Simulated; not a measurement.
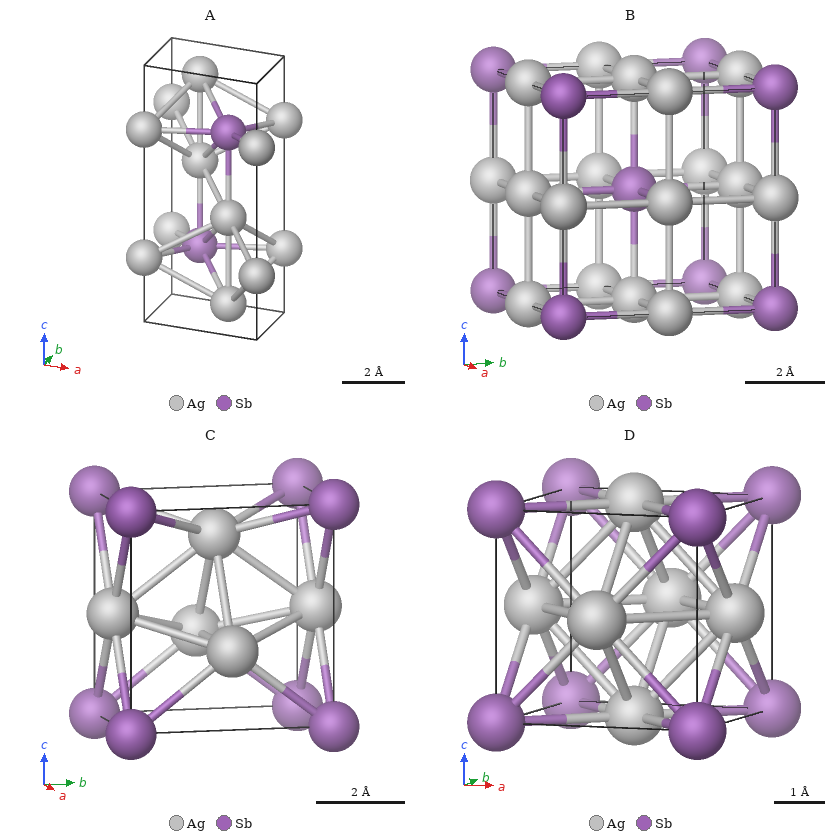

Four structures of Ag3Sb, each relaxed to rest (conventional cells in solid outline, small ones repeated, each panel with its own scale). Method: DFT PBE, scalar-relativistic, plane waves, PAW, without spin polarisation.

**Name the structure in each panel.**

A: 8 atoms a cell on a primitive hexagonal lattice, P6_3/mmc; B: 8 atoms a cell on a body-centred cubic lattice, Im-3m; C: 4 atoms a cell on a primitive orthorhombic lattice, Pmm2; D: Cu₃Au (L1₂) type, Pm-3m.

**Rank them by energy, lowest first.**

D, then C (+48 meV/atom), A (+62 meV/atom) and B (+183 meV/atom), energies at zero smearing.

**Collect the results in a table.**

| panel | structure | E − E(lowest) (meV/atom) | volume (Å³/atom) | gap (eV) |
| --- | --- | --- | --- | --- |
| D | Pm-3m | 0 | 19.8 | metal |
| C | Pmm2 | 48 | 20.1 | metal |
| A | P6_3/mmc | 62 | 21.6 | metal |
| B | Im-3m | 183 | 22.6 | metal |

Some of these may be structure types tried for this composition rather than known phases, and the most stable form need not be among them. Gaps are taken on the k-mesh, the band path or extra points of each run.

Timing: 4 timed runs behind this (PBE cell relaxation; inputs of 4 to 8 atoms) took 30 s to 11 min of wall time each, on 1 to 2 threads of various Arm Neoverse and Intel Xeon processors. The hosts were shared, so the times are rough. The program was a development build.
